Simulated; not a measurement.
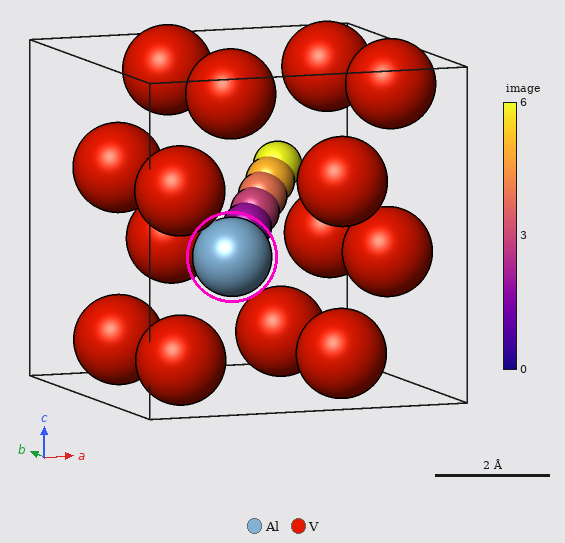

NEB run on a defect cell of composition AlV14 (15 atoms in the cell). Images are numbered from 0 (start) to 6 (end). The start is drawn whole; smaller spheres mark the moving atoms (Al) in the later images, joined by lines and coloured by the number of the image. Style: spheres-only. Shown: the simulation cell (origin moved), slightly off an axis. The moving atom is ringed, with any periodic copies.

Level of theory: DFT PBE, scalar-relativistic, plane waves, PAW.

Input file:
```yaml
crystal:
  lattice:
    - [5.9943502986, 0.0, 0.0]
    - [0.0, 5.9943502986, 0.0]
    - [0.0, 0.0, 5.9943502986]
  atoms:
    - { symbol: Al, position: [0.00983907, 0.00983907, 0.00983907] }
    - { symbol: V, position: [0.4960867553, 0.0024349319, 0.0024349319] }
    - { symbol: V, position: [0.0024349319, 0.4960867553, 0.0024349319] }
    - { symbol: V, position: [0.0024349319, 0.0024349319, 0.4960867553] }
    - { symbol: V, position: [0.5029538427, 0.5029538427, -0.0066700562] }
    - { symbol: V, position: [0.5029538427, -0.0066700562, 0.5029538427] }
    - { symbol: V, position: [0.74376163, 0.2566029327, 0.2566029327] }
    - { symbol: V, position: [-0.0066700562, 0.5029538427, 0.5029538427] }
    - { symbol: V, position: [0.2566029327, 0.74376163, 0.2566029327] }
    - { symbol: V, position: [0.2566029327, 0.2566029327, 0.74376163] }
    - { symbol: V, position: [0.4902209616, 0.4902209616, 0.4902209616] }
    - { symbol: V, position: [0.7448701821, 0.7448701821, 0.2537552752] }
    - { symbol: V, position: [0.7448701821, 0.2537552752, 0.7448701821] }
    - { symbol: V, position: [0.2537552752, 0.7448701821, 0.7448701821] }
    - { symbol: V, position: [0.7492825851, 0.7492825851, 0.7492825851] }
basis:
  ecutwfc: 420
  xc_grid: 2
kpoints:
  mp_grid: { grid: [4, 4, 4], shift: [0.5, 0.5, 0.5] }
hamiltonian:
  xc: pbe
scf:
  occupations: { method: gaussian, width: 0.1 }
output:
  forces: true
neb:
  images: 5
  f_tol: 0.05
  max_iterations: 70
  order_check: false
  final_atoms:
    - { symbol: Al, position: [0.2401609283, 0.2401609283, 0.2401609283] }
    - { symbol: V, position: [0.5062383292, -0.006602896, -0.006602896] }
    - { symbol: V, position: [-0.006602896, 0.5062383292, -0.006602896] }
    - { symbol: V, position: [-0.006602896, -0.006602896, 0.5062383292] }
    - { symbol: V, position: [0.5051297872, 0.5051297872, -0.0037552547] }
    - { symbol: V, position: [0.5051297872, -0.0037552547, 0.5051297872] }
    - { symbol: V, position: [0.7539132623, 0.2475650396, 0.2475650396] }
    - { symbol: V, position: [-0.0037552547, 0.5051297872, 0.5051297872] }
    - { symbol: V, position: [0.2475650396, 0.7539132623, 0.2475650396] }
    - { symbol: V, position: [0.2475650396, 0.2475650396, 0.7539132623] }
    - { symbol: V, position: [0.5007174115, 0.5007174115, 0.5007174115] }
    - { symbol: V, position: [0.7470461696, 0.7470461696, 0.2566700625] }
    - { symbol: V, position: [0.7470461696, 0.2566700625, 0.7470461696] }
    - { symbol: V, position: [0.2566700625, 0.7470461696, 0.7470461696] }
    - { symbol: V, position: [0.7597790602, 0.7597790602, 0.7597790602] }
```

Command:
```bash
dft run input.yaml --threads 4 --pin off --max-ram 8192MiB --backend cpu --events-out ev --progress --plain --runs-dir out
```

**Describe the path and its energy.**

The Al atom travels furthest, 2.39 Å from end to end, along [1 1 1], on a straight line. At the highest image its nearest neighbour (V) is 2.57 Å away, against 2.63 Å at the start, and the surrounding atoms stand up to 0.07 Å off the mean of their end positions. The two ends have the same energy, and the highest point, image 3, lies 0.83 eV above the start. The band is converged.

Limits of the set-up: the periodic images lie only 6.0 Å apart, so the values are limited by the cell's size.

Time and hardware: the PBE path search behind this (15 atoms in its input) took 9.9 min on 4 threads of Intel Xeon at 2.7 GHz, with a peak memory of 3.3 GiB. The host was shared, and the program was a development build.
